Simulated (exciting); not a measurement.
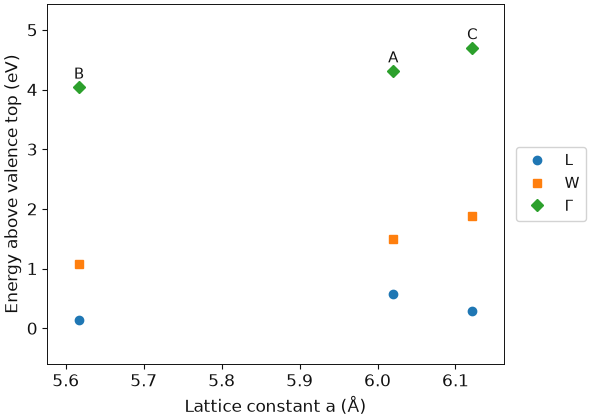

Lowest conduction level at each named k point, counted from the valence-band top at L, for three rocksalt crystals against the lattice constant, each in its database cell. All by exciting with PBE, without spin-orbit coupling, no moments; potentials: all-electron LAPW+lo, shipped species files, valence relativity iora*.

Question: Which letter is which compound? They are SnSe, PbSe and GeSe.

Answer: A is SnSe; B is GeSe; C is PbSe.

Question: How does the value at Γ change from Ge to Pb?

Answer: GeSe 4.04, SnSe 4.32 and PbSe 4.70 eV: it rises at each step to the heavier element.

Question: With the valence top at L, which of these have their lowest conduction level there too?

Answer: GeSe, SnSe and PbSe (direct among these points).

| compound | a (Å) | k mesh | L (eV) | W (eV) | Γ (eV) |
| --- | --- | --- | --- | --- | --- |
| GeSe | 5.617 | 8×8×8 | 0.13 | 1.08 | 4.04 |
| SnSe | 6.020 | 8×8×8 | 0.58 | 1.49 | 4.32 |
| PbSe | 6.121 | 8×8×8 | 0.29 | 1.88 | 4.70 |

Spin-orbit coupling is left out, which matters for Pb, Sn, Se and Ge. LDA, GGA and most meta-GGA functionals understate gaps. The usual form of GeSe is layered orthorhombic. The usual form of SnSe is layered orthorhombic. The cells aren't all at rest for this functional, so they lie at different pressures.

Timing: 3 timed runs behind this (PBE single point; inputs of 2 atoms) took 2.9 to 4.9 min of wall time each, on one thread of Arm Neoverse V1 or Arm Neoverse V2. Launch command: `OMP_NUM_THREADS=1 exciting_smp`. The hosts were shared with other jobs.
